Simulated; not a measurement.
**Nudged elastic band of Si₃₂C (part 3 of 3)**

The same run, continued: Si₃₂C (defect cell, 33 atoms in the cell); DFT PBE, scalar-relativistic, plane waves, PAW, no spin polarisation; cutoff 420 eV, 2×2×2 k-mesh, Gaussian smearing of 0.02 eV. The structure derives from a Materials Project entry. It belongs to a series of runs on one base structure; here: climbing-image band for the jump of C by 2.15 A.

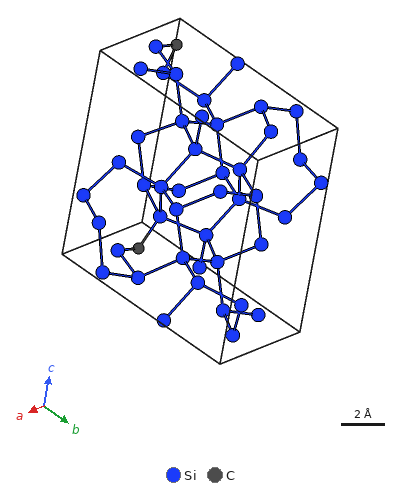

*The structure as given in the input (ball-and-stick view of the cell of the calculation, seen slightly off an axis). An atom can appear more than once, as a periodic image.*

**The last band as extended XYZ, continued**
```
33
Lattice="0.0000 -6.6706 6.3650 -0.0000 6.6706 6.3650 -7.7026 -0.0000 -6.3650" Properties=species:S:1:pos:R:3:forces:R:3 image=2 energy=-20591.85812
Si   -5.8165   -1.1360    0.3529    0.0011   0.0041  -0.0053
Si   -1.9678   -1.1000    6.8205    0.0026   0.0007   0.0012
Si   -3.8603    2.2256    0.3911    0.0026  -0.0039  -0.0004
Si   -3.8445    2.2402    6.7500   -0.0016   0.0009  -0.0063
Si   -5.7020   -1.0536    6.6251   -0.0006   0.0023  -0.0005
Si   -0.0138   -4.5031    6.8156    0.0005  -0.0011   0.0002
Si   -0.0056    2.2315    6.7653   -0.0002  -0.0016   0.0017
Si   -1.9324   -1.1183    0.4020    0.0030  -0.0004  -0.0003
Si   -3.8793   -2.1692    3.5482   -0.0120  -0.0027   0.0039
Si    0.0398   -2.2372    9.9804   -0.0019  -0.0057   0.0000
Si   -1.9284    1.1262    3.6018    0.0013  -0.0030   0.0048
Si   -1.9870    1.0257    9.9682    0.0012  -0.0050  -0.0046
Si   -3.7771    4.4100    3.5987   -0.0074   0.0248  -0.0212
Si   -5.6960    1.2540   -2.7615   -0.0005   0.0035  -0.0030
Si   -5.7961    1.1312    3.5452    0.0011   0.0065   0.0013
Si   -0.4181   -2.4836    3.7803   -0.0386   0.0163   0.0069
Si   -5.8054   -1.0996    2.7474    0.0031   0.0018  -0.0043
Si   -1.8892   -1.1711    9.1842   -0.0044   0.0015   0.0046
Si   -3.8602    2.2200    2.7611   -0.0073  -0.0037  -0.0035
Si   -3.7960   -4.3648    2.7606   -0.0032  -0.0017  -0.0009
Si   -5.3356   -0.8337   -3.7955    0.0188  -0.0071   0.0158
Si    0.0119    2.2054    2.8143    0.0028  -0.0009   0.0021
Si   -0.0911    2.0884    9.1299    0.0012  -0.0033  -0.0061
Si   -2.0045   -1.0673    2.7680    0.0279  -0.0045   0.0021
Si   -3.8199   -2.2320    5.9114   -0.0018   0.0004   0.0002
Si    0.0251    4.4701    6.0097    0.0000   0.0012  -0.0001
Si   -1.9245    1.1132    5.9734   -0.0015   0.0008  -0.0018
Si   -1.9408    1.0985   -0.3872   -0.0012   0.0007   0.0067
Si   -3.8583   -2.2121   -0.4039   -0.0039  -0.0018   0.0082
Si   -5.7799    1.1064   -0.3977    0.0029   0.0013   0.0010
Si   -5.7707    1.1730    5.9090    0.0029   0.0002   0.0029
Si   -0.0893   -2.2799    6.0957   -0.0021   0.0000   0.0032
C     1.0340   -1.7257    3.2187    0.0154  -0.0205  -0.0086
33
Lattice="0.0000 -6.6706 6.3650 -0.0000 6.6706 6.3650 -7.7026 -0.0000 -6.3650" Properties=species:S:1:pos:R:3:forces:R:3 image=3 energy=-20592.33186
Si   -5.8108   -1.1414    0.3640   -0.0224  -0.0029   0.0316
Si   -1.9686   -1.1044    6.8254   -0.0300  -0.0031   0.0191
Si   -3.8478    2.2238    0.3860   -0.0038   0.0027  -0.0079
Si   -3.8349    2.2326    6.7525   -0.0104  -0.0105   0.0089
Si   -5.7074   -1.0392    6.5618   -0.0477   0.0391  -0.1361
Si   -0.0020   -4.4948    6.8036   -0.0057   0.0245  -0.0221
Si    0.0070    2.2266    6.7693   -0.0038  -0.0071   0.0159
Si   -1.9163   -1.1141    0.4052    0.0032   0.0141   0.0158
Si   -3.8292   -2.1598    3.5418    0.0727   0.0275  -0.0026
Si   -0.0176   -2.2358    9.9657   -0.1583   0.0056  -0.0236
Si   -1.9089    1.1142    3.5985    0.0089  -0.0206  -0.0008
Si   -1.9868    1.0163    9.9612   -0.0303  -0.0136  -0.0104
Si   -4.1373    4.3429    3.6498   -0.8060  -0.1154   0.1002
Si   -5.6882    1.3201   -2.7499   -0.0134   0.1540   0.0297
Si   -5.7841    1.1151    3.5249   -0.0051  -0.0297  -0.0398
Si   -0.1657   -2.4442    3.7340    0.5227   0.1049  -0.1004
Si   -5.8017   -1.1060    2.7515   -0.0225  -0.0063   0.0112
Si   -2.0608   -1.1924    9.1904   -0.4012  -0.0399   0.0198
Si   -3.8433    2.1908    2.7512    0.0047  -0.0641  -0.0148
Si   -3.7769   -4.3511    2.7603    0.0052   0.0312   0.0040
Si   -5.3999   -0.6660   -3.9144   -0.1729   0.3540  -0.2388
Si    0.0118    2.2188    2.8028   -0.0327   0.0370  -0.0177
Si   -0.0792    2.0881    9.1357   -0.0058   0.0022   0.0166
Si   -1.8975   -1.0894    2.7823    0.2059  -0.0423   0.0333
Si   -3.8082   -2.2340    5.9034   -0.0095  -0.0017  -0.0132
Si    0.0187    4.4560    5.9906   -0.0478  -0.0230  -0.0401
Si   -1.9138    1.1087    5.9727   -0.0095  -0.0018   0.0046
Si   -1.9282    1.0983   -0.3959   -0.0062   0.0069  -0.0095
Si   -3.8500   -2.2154   -0.3778   -0.0115  -0.0002   0.0666
Si   -5.7695    1.1012   -0.3946   -0.0071  -0.0038   0.0134
Si   -5.7613    1.1886    5.8788   -0.0107   0.0408  -0.0530
Si   -0.0831   -2.2763    6.0799   -0.0198   0.0150  -0.0254
C     1.5438   -1.9398    3.3778    1.0709  -0.4736   0.3655
33
Lattice="0.0000 -6.6706 6.3650 -0.0000 6.6706 6.3650 -7.7026 -0.0000 -6.3650" Properties=species:S:1:pos:R:3:forces:R:3 image=4 energy=-20592.95965
Si   -5.7768   -1.1348    0.3797    0.0005   0.0004  -0.0012
Si   -1.9693   -1.0912    6.8201    0.0037  -0.0017  -0.0015
Si   -3.8551    2.2389    0.3947   -0.0003  -0.0012  -0.0001
Si   -3.8366    2.2202    6.7674    0.0001   0.0028   0.0053
Si   -5.7731   -0.9768    6.5126   -0.0041  -0.0006   0.0069
Si   -0.0144   -4.4508    6.7682    0.0005  -0.0009  -0.0001
Si    0.0042    2.2394    6.7603    0.0010   0.0005   0.0055
Si   -1.8812   -1.0911    0.4527   -0.0012  -0.0009  -0.0001
Si   -3.7469   -2.1748    3.5532   -0.0030  -0.0007   0.0029
Si   -0.1076   -2.1757    9.9207    0.0007   0.0001  -0.0031
Si   -1.8565    1.0343    3.5952    0.0017  -0.0001   0.0010
Si   -1.9963    1.0362    9.9597   -0.0024  -0.0011   0.0017
Si   -4.0326    4.2034    3.7238   -0.0007   0.0053   0.0099
Si   -5.7782    1.3657   -2.7535   -0.0014   0.0002   0.0005
Si   -5.7776    1.0952    3.4804    0.0005   0.0032  -0.0014
Si    0.1747   -2.4647    3.7269    0.0044  -0.0016  -0.0042
Si   -5.7789   -1.1378    2.7648   -0.0007  -0.0007  -0.0001
Si   -2.1758   -1.1660    9.1841    0.0032  -0.0033  -0.0038
Si   -3.7801    2.0933    2.7584   -0.0026  -0.0043  -0.0028
Si   -3.8021   -4.3796    2.7708    0.0037  -0.0051  -0.0075
Si   -5.7719   -0.6294   -3.9362    0.0015  -0.0088   0.0026
Si   -0.0522    2.2901    2.7707    0.0037  -0.0006   0.0020
Si   -0.0715    2.0951    9.1244   -0.0028  -0.0025  -0.0043
Si   -1.6805   -1.1672    2.8171    0.0018  -0.0001   0.0016
Si   -3.8332   -2.2102    5.9311   -0.0009  -0.0003   0.0017
Si   -0.0140    4.4616    5.9342    0.0003   0.0012  -0.0044
Si   -1.9119    1.1146    5.9678    0.0001   0.0018   0.0013
Si   -1.9386    1.1150   -0.3979   -0.0045   0.0013   0.0022
Si   -3.7935   -2.2269   -0.3109   -0.0007   0.0003  -0.0063
Si   -5.7770    1.1090   -0.3931    0.0011   0.0016   0.0031
Si   -5.7766    1.2439    5.8286   -0.0006   0.0007  -0.0008
Si   -0.0577   -2.2274    6.0563   -0.0027   0.0056   0.0015
C     1.9223   -2.1081    3.3617    0.0004   0.0094  -0.0076
```

The run was set up as follows.

**Input file**
```yaml
crystal:
  lattice:
    - [1.0e-10, -6.6706137337, 6.3650227274]
    - [-1.0e-10, 6.6706137337, 6.3650227274]
    - [-7.7025612697, -1.0e-10, -6.3650227274]
  atoms:
    - { symbol: Si, position: [0.4922503553, 0.3235812294, 0.747653119] }
    - { symbol: Si, position: [0.7441759041, 0.5753249067, 0.2518126005] }
    - { symbol: Si, position: [0.1156826251, 0.448525805, 0.5016877309] }
    - { symbol: Si, position: [0.6138518236, 0.946759987, 0.4982124439] }
    - { symbol: Si, position: [0.9787500268, 0.8125894275, 0.742502172] }
    - { symbol: Si, position: [0.8853545351, 0.198887245, -4.18589e-05] }
    - { symbol: Si, position: [0.3640115411, 0.6977633409, 1.64154e-05] }
    - { symbol: Si, position: [0.2360358513, 0.0699542812, 0.2574872791] }
    - { symbol: Si, position: [0.6753007583, 0.350277749, 0.4681705971] }
    - { symbol: Si, position: [0.9476598872, 0.6182282873, 0.0002578827] }
    - { symbol: Si, position: [0.3199205379, 0.5058350937, 0.2592769733] }
    - { symbol: Si, position: [0.8324012293, 0.9890863659, 0.2567823002] }
    - { symbol: Si, position: [0.2073885272, 0.8821867591, 0.5324785284] }
    - { symbol: Si, position: [0.0606013041, 0.2467907222, 0.7407550185] }
    - { symbol: Si, position: [0.5758802851, 0.7324246603, 0.7436214316] }
    - { symbol: Si, position: [0.5117044973, 0.1060550737, -0.0006521393] }
    - { symbol: Si, position: [0.6760999049, 0.5021229921, 0.7364544923] }
    - { symbol: Si, position: [0.9395830043, 0.7657489786, 0.2639652265] }
    - { symbol: Si, position: [0.2998856047, 0.644544267, 0.5091774908] }
    - { symbol: Si, position: [0.7906230166, 0.1355699925, 0.491029602] }
    - { symbol: Si, position: [0.1593190378, 0.0291848165, 0.7735418247] }
    - { symbol: Si, position: [0.0587367383, 0.394548006, 8.43648e-05] }
    - { symbol: Si, position: [0.5687437221, 0.8640141266, 0.0001632268] }
    - { symbol: Si, position: [0.3861540139, 0.2556372087, 0.2273156083] }
    - { symbol: Si, position: [0.8797711028, 0.5433392277, 0.4942330278] }
    - { symbol: Si, position: [0.1351042762, 0.805230073, -1.64154e-05] }
    - { symbol: Si, position: [0.5115330311, 0.6758182506, 0.2494507662] }
    - { symbol: Si, position: [0.0106477606, 0.1778717375, 0.2518673647] }
    - { symbol: Si, position: [0.3852981169, 0.0488796899, 0.5056668293] }
    - { symbol: Si, position: [0.2620614817, 0.4264215791, 0.7504968918] }
    - { symbol: Si, position: [0.7588518983, 0.9260230885, 0.7480921617] }
    - { symbol: Si, position: [0.6649390609, 0.3113770783, -0.0004996159] }
    - { symbol: C, position: [0.3281279167, 0.1441510431, 0.000433182] }
basis:
  ecutwfc: 420
  xc_grid: 2
kpoints:
  mp_grid: { grid: [2, 2, 2], shift: [0.5, 0.5, 0.5] }
hamiltonian:
  xc: pbe
scf:
  occupations: { method: gaussian, width: 0.02 }
output:
  forces: true
neb:
  images: 3
  f_tol: 0.05
  max_iterations: 70
  order_check: false
  final_atoms:
    - { symbol: Si, position: [0.4898793084, 0.3197535116, 0.7499835846] }
    - { symbol: Si, position: [0.7453687125, 0.5817871394, 0.2556668293] }
    - { symbol: Si, position: [0.1134354101, 0.4490753127, 0.5004968918] }
    - { symbol: Si, position: [0.6142402634, 0.9470690732, 0.4980921617] }
    - { symbol: Si, position: [0.9595613233, 0.8131233058, 0.7495003841] }
    - { symbol: Si, position: [0.866219604, 0.1989956272, 0.0018673647] }
    - { symbol: Si, position: [0.3629177351, 0.6986325156, -0.0005492338] }
    - { symbol: Si, position: [0.239461925, 0.0758938001, 0.2442330278] }
    - { symbol: Si, position: [0.6853545875, 0.3593315002, 0.4864544923] }
    - { symbol: Si, position: [0.9493822222, 0.6232162479, 0.0139652265] }
    - { symbol: Si, position: [0.3254065854, 0.4804596095, 0.241029602] }
    - { symbol: Si, position: [0.8342918861, 0.9896332238, 0.2591774908] }
    - { symbol: Si, position: [0.2392227869, 0.8693570081, 0.5235418247] }
    - { symbol: Si, position: [0.0564195047, 0.2611491002, 0.7501632268] }
    - { symbol: Si, position: [0.5663476264, 0.7305363588, 0.7500843648] }
    - { symbol: Si, position: [0.4661615943, 0.0966783996, -0.0226843917] }
    - { symbol: Si, position: [0.6775979955, 0.5070295954, 0.7502578827] }
    - { symbol: Si, position: [0.9500900012, 0.7752917693, 0.2824785284] }
    - { symbol: Si, position: [0.3051537144, 0.6189642963, 0.4907550185] }
    - { symbol: Si, position: [0.7927411465, 0.1361967713, 0.4936214316] }
    - { symbol: Si, position: [0.1126433634, 0.018292787, 0.7493478607] }
    - { symbol: Si, position: [0.0493810709, 0.3926959343, 0.0067823002] }
    - { symbol: Si, position: [0.5643564354, 0.8784418796, 0.0092769733] }
    - { symbol: Si, position: [0.4178698388, 0.242892848, 0.2181705971] }
    - { symbol: Si, position: [0.8804027637, 0.5490718896, 0.497653119] }
    - { symbol: Si, position: [0.1326366963, 0.8014876937, 0.0018126005] }
    - { symbol: Si, position: [0.5093606203, 0.676452457, 0.2482124439] }
    - { symbol: Si, position: [0.0110051058, 0.1781619259, 0.2516877309] }
    - { symbol: Si, position: [0.3887521452, 0.0549127445, 0.492502172] }
    - { symbol: Si, position: [0.2610048743, 0.4272530745, 0.7500164154] }
    - { symbol: Si, position: [0.739603606, 0.9260708961, 0.7499581411] }
    - { symbol: Si, position: [0.6464514278, 0.3125329979, 0.0074872791] }
    - { symbol: C, position: [0.2973052653, -0.0187178611, -0.249566818] }
```

Launched with:
```bash
dft run input.yaml --threads 4 --pin off --max-ram 10240MiB --backend cpu --events-out ev --progress --plain --runs-dir out
```

**Summary**

```csv
quantity,value
outcome,converged
"highest image above the start",1.101 eV
"highest image above the end",1.101 eV
electrons treated,132
hardware,"4 threads of Arm Neoverse V1, 24 GiB of memory available, shared host"
wall time,6.3 min (CPU time 19 min)
peak memory,2.4 GiB
```

**Remarks**

The order of the saddle point was not checked.
